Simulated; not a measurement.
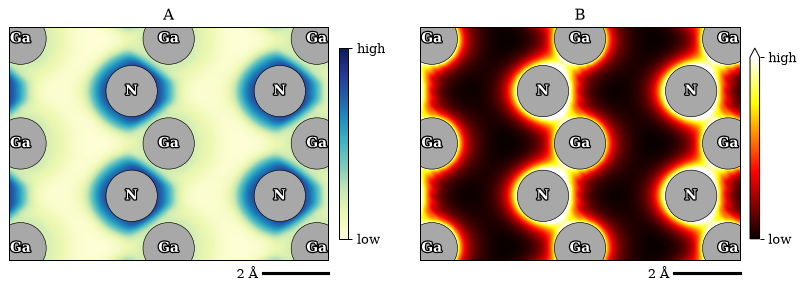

GaN: 2 fields on the (011) plane of the conventional cell, with unlabelled colour scales. Grey discs cover the atomic cores.

Space group F-43m; a cell that goes back to a database of computed crystals (as listed there, or changed since), not necessarily the ambient phase; started from the database structure prototype, which need not be the ambient phase.

Theory: DFT, HSE06 with spin-orbit coupling, plane waves, PAW.

Q: Match the panels to the quantities (electron localisation function and valence pseudo-density).

A: Panel A: electron localisation function. Panel B: valence pseudo-density. From the grid: Ga–N (1.95 Å): the density is about 0.75 e/Å³ at the midpoint; the ELF peaks at about 0.85 in the valence shell of N, 0.7 Å from its nucleus, and is about 0.50 at the midpoint.

The run behind this (2 atoms in its input) took 1.8 min on 2 threads of Arm Neoverse V2, with a peak memory of 1.1 GiB. The host was shared, and the program was a development build.
